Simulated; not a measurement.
A structure file:

```xyz
3
Lattice="3.4457 0.0000 0.0000 -1.7229 2.9841 0.0000 0.0000 0.0000 5.7993" Properties=species:S:1:pos:R:3 pbc="T T T"
Ti    0.0000    0.0000    0.0000
S     0.0000    1.9894    1.3935
S     1.7229    0.9947    4.4057
```

Give a crystallographic description of this input.

The solid is TiS₂. It belongs to space group P-3m1 (No. 164) and has a primitive hexagonal lattice. Type of structure: cadmium iodide (CdI₂, 1T) type. With Z = 1, the cell contains 1 Ti, 2 S. The coordination shell of Ti holds six S in an octahedral arrangement at 2.43 Å. S bonds to three Ti in a trigonal pyramidal arrangement at 2.43 Å. Not all metal-metal contacts are counted. The bonds build TiS2 layers parallel to (001).

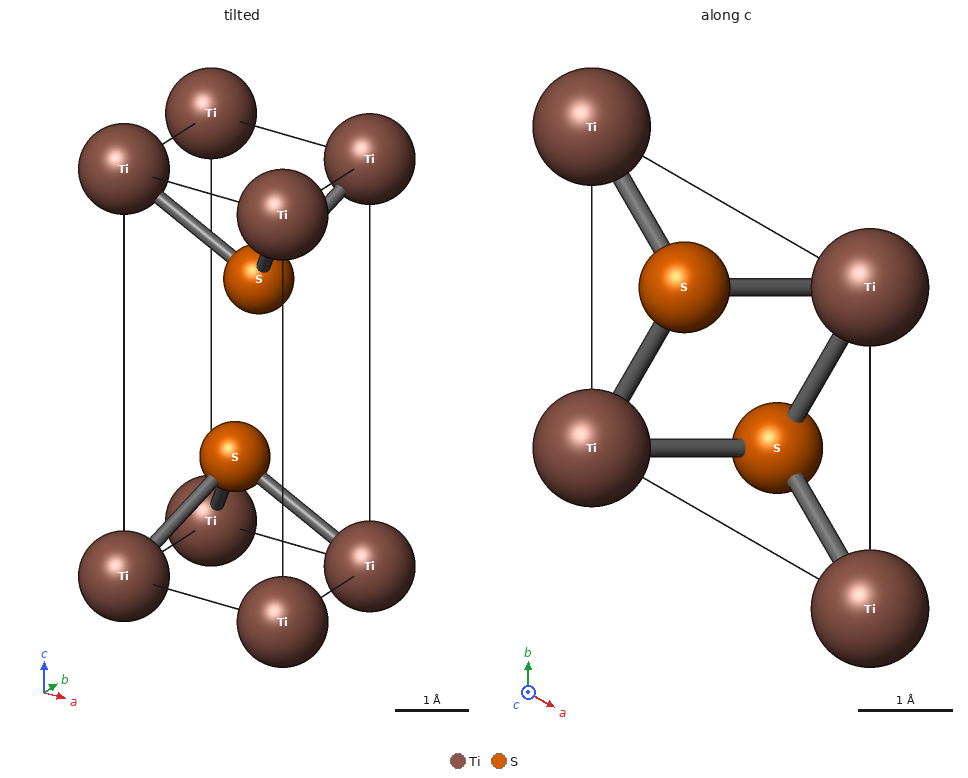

A ball-and-stick rendering, viewed slightly off an axis and along the c axis. The conventional unit cell is outlined; an atom on or near a face, edge or corner is repeated at each equivalent position.

The cell started as a structure as deposited in the Crystallography Open Database. The cell was then strained or its atoms displaced on purpose. It was run through an electronic-structure code as a DFT input.

The PBE single point behind this (3 atoms in its input) took 2.4 s of wall time on 4 threads of Arm Neoverse N1, with a peak memory of 0.44 GiB. The command was `dft run input.yaml --threads 4 --pin off --max-ram 3686MiB --backend cpu --events-out ev --progress --plain --runs-dir out`. The host was shared, and the program was a development build.
